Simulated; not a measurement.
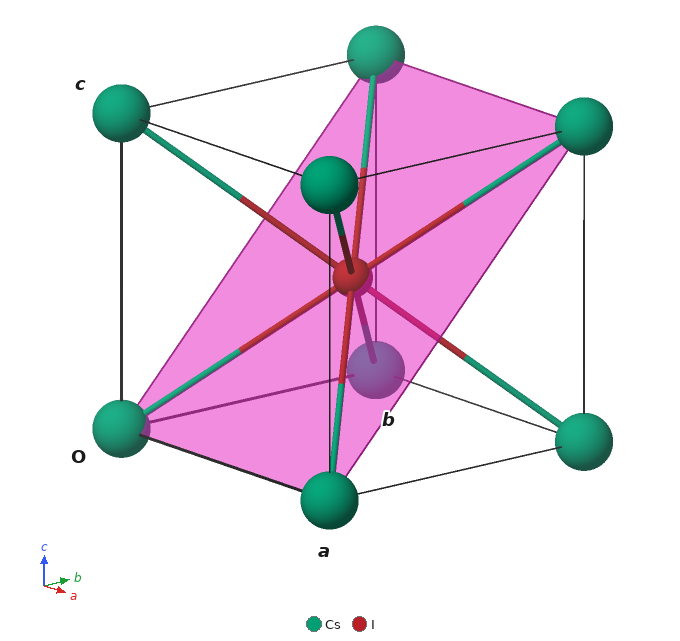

Every member of one family of equally spaced planes, hx + ky + lz = a whole number, that cuts the unit cell is shaded (one member passes through the origin O). Crystal: CsI, the end point of a relaxation with DFT PBE, scalar-relativistic, plane waves, PAW. Geometry calculated from the standardised cell; symmetry tolerance 0.002 Å.

a = 4.665 Å, b = 4.665 Å, c = 4.665 Å, α = 90.00°, β = 90.00°, γ = 90.00°.

> Index the planes.

(0 1 −1); the opposite sign names the same planes. The member next to the origin meets the axes a never, b at 1, c at −1.

> What is the spacing?

d = 3.299 Å.

> Which atoms of the cell lie in these planes (within 0.03 Å)?

The Cs atom, the I atom.

> The space group is Pm-3m, No. 221. How many reflections hkl are equivalent to this one (itself included), and does it occur?

12 reflections are equivalent in the Laue class m-3m. The space group allows the reflection.

The PBE cell relaxation behind this (8 atoms in its input) took 28 s of wall time on one thread of Intel Xeon 6975P-C (Granite Rapids), with a peak memory of 0.84 GiB. The host was shared with other jobs. The program was a development build.
